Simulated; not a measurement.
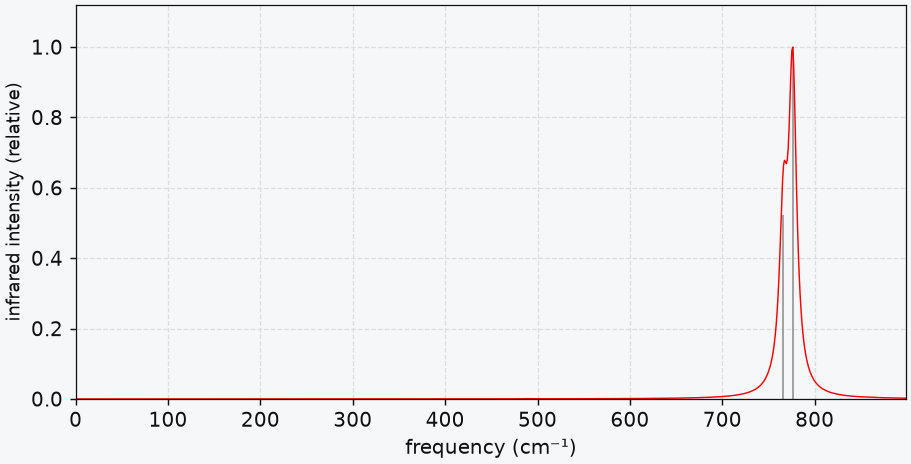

The figure shows the infrared spectrum of the zone-centre phonons. Lines are broadened by Lorentzians of 10 cm⁻¹ full width; the spectrum is scaled to its strongest line. These are zero-field (TO) frequencies; inactive modes don't show.

How it was computed, with an electronic-structure code: infrared-active and silent optical phonons at the zone centre of an insulator with atoms at rest in the given cell, intensity summed over the level, zero macroscopic field, imaginary frequencies are negative; PAW. Level: PBE, no spin polarisation.

Question: For which of these solids was it computed?
A. WBr₆, R-3 (No. 148), 37.9 Å³/atom
B. GaN, P6_3mc (No. 186), 11.8 Å³/atom
C. SiC, P6_3mc (No. 186), 10.5 Å³/atom

Answer: C, SiC: strongest line at 776.2, highest clear line at 776.2 cm⁻¹. The others give: WBr₆, strongest line at 211.8, highest clear line at 215.6 cm⁻¹; GaN, strongest line at 518.9, highest clear line at 518.9 cm⁻¹.

For GaN, limits of the calculation: response not fully shown to be converged on the k mesh.

For WBr₆, limits of the calculation: response not fully shown to be converged on the k mesh.

Cost: 3 timed runs behind this (PBE phonon) took 9.6 to 18 min of wall time each, on 1 to 4 threads of Arm Neoverse V2 or Intel Xeon 6975P-C (Granite Rapids). The hosts were shared, so the times are rough. The program was a development build.
